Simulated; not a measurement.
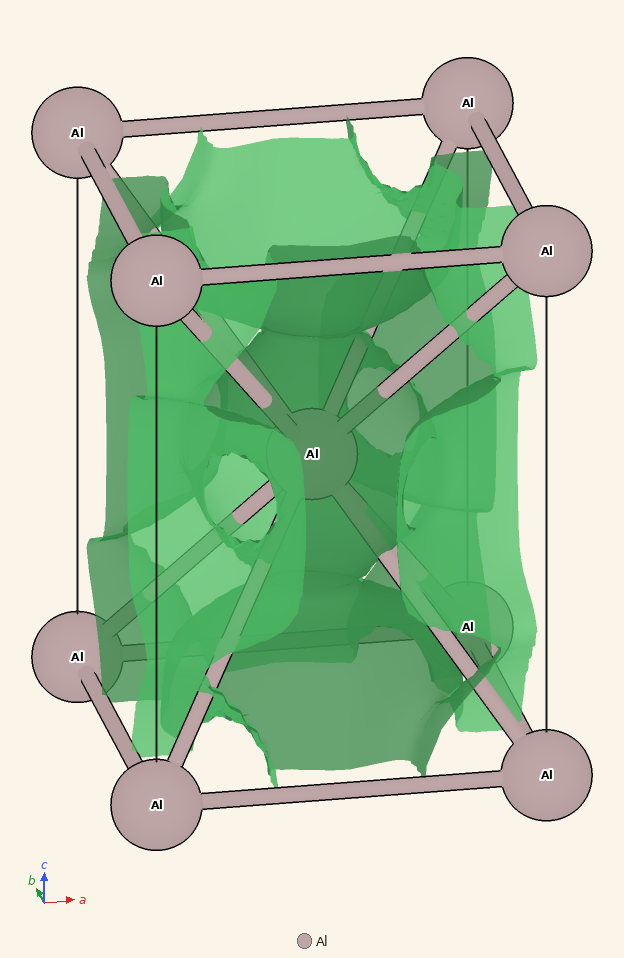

Figure 1: Al. Isosurface of the electron localisation function at 0.55 (green), seen at an oblique angle. Core shells and regions of very low density are left out. Sticks mark near contacts.

Space group Immm (the run itself found C2/m); a structure from a database of computed crystals, not necessarily the ambient phase; changed on purpose from its base cell (band edges of the strained film's bulk).

Level of theory: DFT PBE, scalar-relativistic, plane waves, PAW.

In a PAW calculation such maps are meaningful between the atoms, not at the nuclei.

```
Al
1.0
    -2.01724    0.00000    2.01461
    -2.03568    0.00000   -2.03317
     0.00000   -4.05297    0.00000
Al
2
Cartesian
  0.0000 0.0000 0.0000
  -2.0265 -2.0265 -0.0093
```

### Identify the bonds, lone pairs and shells in this picture.

The surface consists of one network that runs through the whole crystal, counted in one cell of 2 atoms. Regions shared between cells count once. There are no localised bonds or lone pairs at this value.

Values along some short contacts:
Al–Al (2.85 Å): the ELF peaks at about 0.65 between the atoms.

### Does the calculation make it a metal, or give it a gap?

It is metallic or semimetallic at this level of theory: no gap opens.

Run time: the PBE single point behind this (2 atoms in its input) took 2 s on 4 threads of Arm Neoverse V1, with a peak memory of 0.39 GiB. The command was `dft run input.yaml --threads 4 --pin off --max-ram 8192MiB --backend cpu --events-out ev --progress --plain --runs-dir out`. The host was shared, and the program was a development build.
